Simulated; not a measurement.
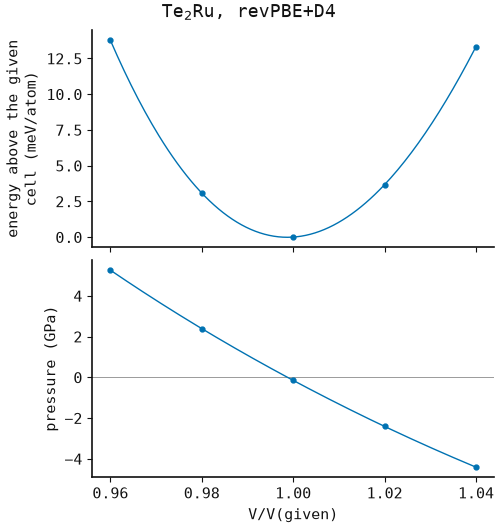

Energy above the given cell and pressure against V/V(given) for Te₂Ru, space group Pnnm (No. 58).

V(given) is 22.55 Å³/atom.

The energy above the given cell is 13.77 meV/atom at V/V(given) 0.96 and 13.33 meV/atom at 1.04; the lowest computed point is at V/V(given) 1.00 (0.00 meV/atom). The pressure falls from 5.26 GPa at V/V(given) 0.96 to −4.41 GPa at 1.04, and changes sign near 1.00. The bulk modulus is 120 GPa. The bulk modulus pressure slope is 4.96. The gap on the k mesh is 0.478 eV.

Computed with an electronic-structure code: plane-wave density functional theory, PAW datasets, Gaussian smearing 0.05 eV: equation of state, the given zero-pressure cell scaled in volume with shape and atoms relaxed (as far as symmetry leaves them free). Level: revPBE with D4, collinear spin. The state reached is without moments.

```
                setting   value
exact exchange fraction       0
          fraction rule   fixed
     exchange screening   0 1/Å
            wave cutoff  420 eV
                 k mesh   4×4×6
```

Cell as given: a = 5.271 Å, b = 6.398 Å, c = 4.012 Å, α = 90.00°, β = 90.00°, γ = 90.00°; 6 atoms.

Keep in mind: a gap on the mesh alone may be smaller or close between its points; a switch of the dispersion coefficients is near; no spin-orbit coupling, which matters for these elements; in some of the runs the starting moments died away.

Timing: 5 of the runs behind this (inputs of 6 atoms) needed 29 to 60 s of wall time each (median 58 s), on 4 threads of Arm Neoverse V1. Launch command: `dft run input.yaml --threads 4 --pin off --max-ram 8192MiB --backend cpu --events-out ev --progress --plain --runs-dir out`. The hosts were shared, and the program was a development build.
